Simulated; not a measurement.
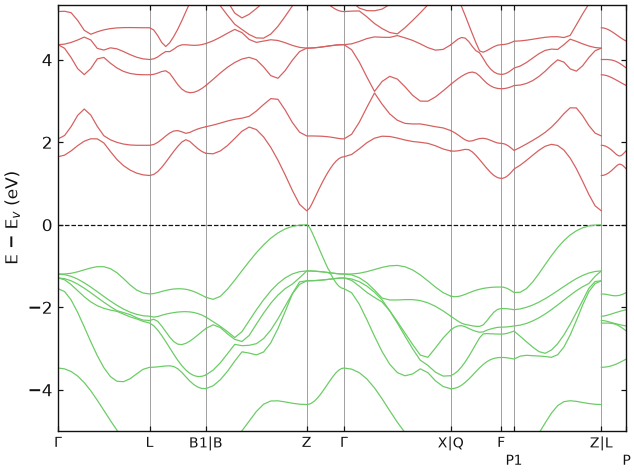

Band structure. Energies are counted from the top of the valence band.

System: InSe, space group R3m (No. 160), 4 atoms in the primitive cell.

Space group R3m:H (No. 160). a = 4.000 Å, b = 4.000 Å, c = 25.320 Å, α = 90.00°, β = 90.00°, γ = 120.00°
```csv
atom,site,symmetry,x,y,z
In,3a,3m,0.0000,0.0000,0.1114
In,3a,3m,0.0000,0.0000,0.0000
Se,3a,3m,0.6667,0.3333,0.1614
Se,3a,3m,0.3333,0.6667,0.2832
```

Level of theory: rPW86-PBE, built-in PAW, no spin polarisation, no spin-orbit coupling, 8×8×8 k mesh, 420 eV cutoff.

Question: What does the band structure say about the gap?

Answer: The material is gapped. The gap along this path is 0.34 eV and direct: both edges lie at Z.

Question: How many bands meet at the valence-band top?

Answer: The top valence level at Z is a single band, not degenerate (spin aside).

Spin-orbit coupling is left out, which matters for In and Se. The PAW data sets were made with another functional. LDA, GGA and most meta-GGA functionals understate gaps. The cell is at 5 GPa in this functional. In reduced coordinates of the cell that was run, L is (0.5, 0, 0), B1 is (0.5, 0.179, −0.179), B is (0.821, 0.5, 0.179), Z is (0.5, 0.5, 0.5), X is (0.34, 0, −0.34), Q is (0.66, 0.34, 0), F is (0.5, 0.5, 0), P1 is (0.66, 0.66, 0.179) and P is (0.821, 0.34, 0.34).

The rPW86-PBE band structure behind this (4 atoms in its input) took 35 s of wall time on 2 threads of Arm Neoverse V2, with a peak memory of 0.64 GiB. The command was `dft run input.yaml --threads 2 --pin off --max-ram 5120MiB --backend cpu --events-out ev --progress --plain --runs-dir out`. The host was shared with other jobs. The program was a development build.
